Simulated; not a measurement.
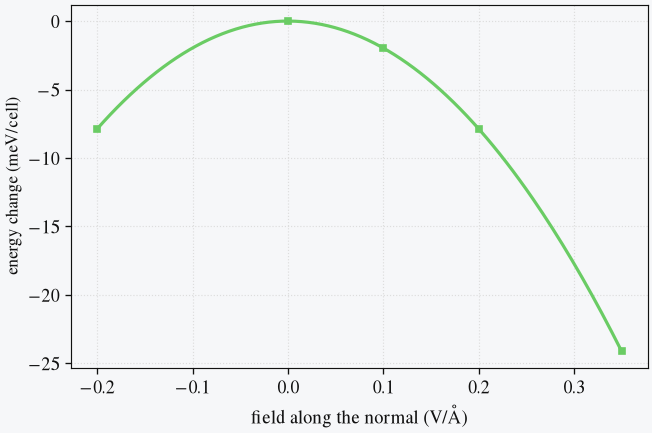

How it was computed, with an electronic-structure code: a free-standing sheet in an external electric field along +c, atoms held, the sheet is isolated along c, plane waves with PAW datasets, Γ-centred k mesh. Level: PBE with D3(BJ), no spin polarisation.

| setting | value |
| --- | --- |
| wave cutoff | 420 eV |
| k mesh | 6×6×1 |
| occupations | Gaussian |
| smearing width | 0.02 eV |
| cell kind | slab |
| boundary | isolated |

The given structure:
```xyz
4
Lattice="3.8207 0.0000 0.0000 0.0000 3.8207 0.0000 0.0000 0.0000 30.6344" Properties=species:S:1:pos:R:3 pbc="T T T"
Sn    3.8201    3.8201   14.1352
O     3.8201    1.9098   15.3172
O     1.9098    3.8201   15.3172
Sn    1.9097    1.9098   16.4992
```

Figure. Energy change against field along the normal for SnO (a slab or sheet, periodic in two directions).

A parabola through the points at small field, E = −pF − αF²/2, gives a polarisability α of 0.39 e·Å²/V per cell and a dipole p of 0.000 e·Å, zero within the fit. Among the computed points the energy change is highest at 0.00 V/Å and falls on both sides, to −7.87 meV/cell at −0.20 V/Å and −24.13 meV/cell at 0.35 V/Å, as the field polarises the system.

Limits of the calculation: structure snapped to symmetry; xc potential rough in thin density.

Timing: 4 timed runs behind this (PBE+D3(BJ) single point; inputs of 4 atoms) took 5.1 to 5.7 s of wall time each, on 2 threads of AMD EPYC 9R45 (Zen 5). Launch command: `dft run input.yaml --threads 2 --pin off --max-ram 5120MiB --backend cpu --events-out ev --progress --plain --runs-dir out`. The hosts were shared with other jobs. The program was a development build.
